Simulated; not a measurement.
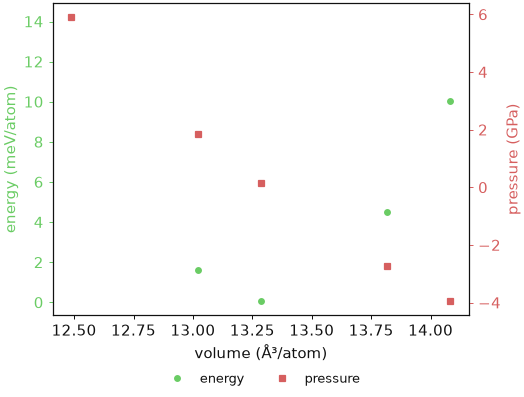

The plot gives the computed energy and pressure against volume for KZnF₃, space group Pm-3m (No. 221).

Structure:
```
CELL_PARAMETERS angstrom
4.05000 0.00000 0.00000
0.00000 4.05000 0.00000
0.00000 0.00000 4.05000
ATOMIC_POSITIONS crystal
Zn 0.50000 0.50000 0.50000
K 0.00000 0.00000 0.00000
F 0.50000 0.00000 0.50000
F 0.00000 0.50000 0.50000
F 0.50000 0.50000 0.00000
```

Calculation: plane-wave DFT, no spin polarisation; energies at scaled volumes of the given cell, shape and fractions fixed, counted from the fit's minimum, third-order Birch-Murnaghan fit. Level: PBEsol.

```json
{"setting": "k mesh", "value": "7×7×7"}
{"setting": "occupations", "value": "Fermi–Dirac"}
{"setting": "smearing width", "value": "0.05 eV"}
{"setting": "potentials", "value": "built-in PAW"}
{"setting": "wave cutoff", "value": "420 eV"}
{"setting": "density cutoff", "value": "1680 eV"}
```

The points at volume 12.75 Å³/atom and 13.55 Å³/atom are left out of the plot. What values does the calculation give there?

```
volume (Å³/atom)  energy (meV/atom)  pressure (GPa)
           12.75               6.25            3.76
           13.55               1.00           -1.38
```

Time and hardware: a run of the PBEsol equation of state behind this (5 atoms in its input) took 16 s on one thread of Intel Xeon at 2.3 GHz. The host was shared with other jobs. The program was a development build.
